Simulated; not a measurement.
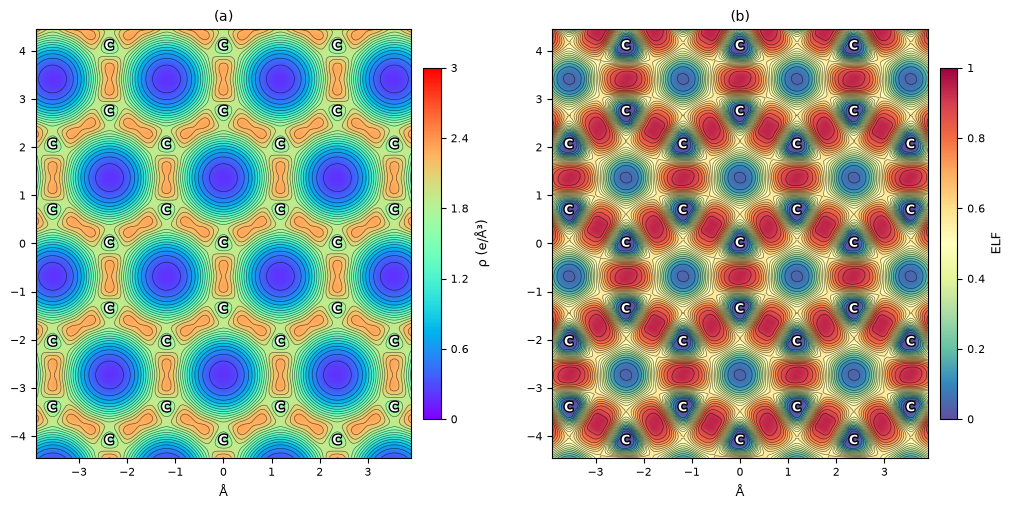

Figure. C. (a) valence pseudo-density; (b) ELF on the (001) plane of the conventional cell.

Space group P6₃mc; a structure from a database of computed crystals, not necessarily the ambient phase; changed on purpose from its base cell (shift of C8 along [0 0 1], its symmetry partners moved alike: -0.113 A in the relaxed cell; volume per atom at fixed shape 11.3740); not relaxed (largest force 1.8 eV/Å); computed pressure about 23 GPa in this cell; PAW files of the earlier set (soft_1).

Level of theory: DFT LDA, scalar-relativistic, plane waves, PAW.

In a PAW calculation such maps are meaningful between the atoms, not at the nuclei.

Question: Describe what can be read from this map.

Answer:
- The plane passes through C nuclei.
- C–C (1.37 Å): the density is about 2.3 e/Å³ at the midpoint; the ELF peaks at about 0.95 between the atoms: a covalent bond.
- Between the atoms the lowest density in this plane is 0.19 e/Å³.

The LDA single point behind this (12 atoms in its input) took 18 s of wall time on 4 threads of AMD EPYC 7R43 (Zen 3), with a peak memory of 0.73 GiB. The host was shared, so the time is rough. The program was a development build.
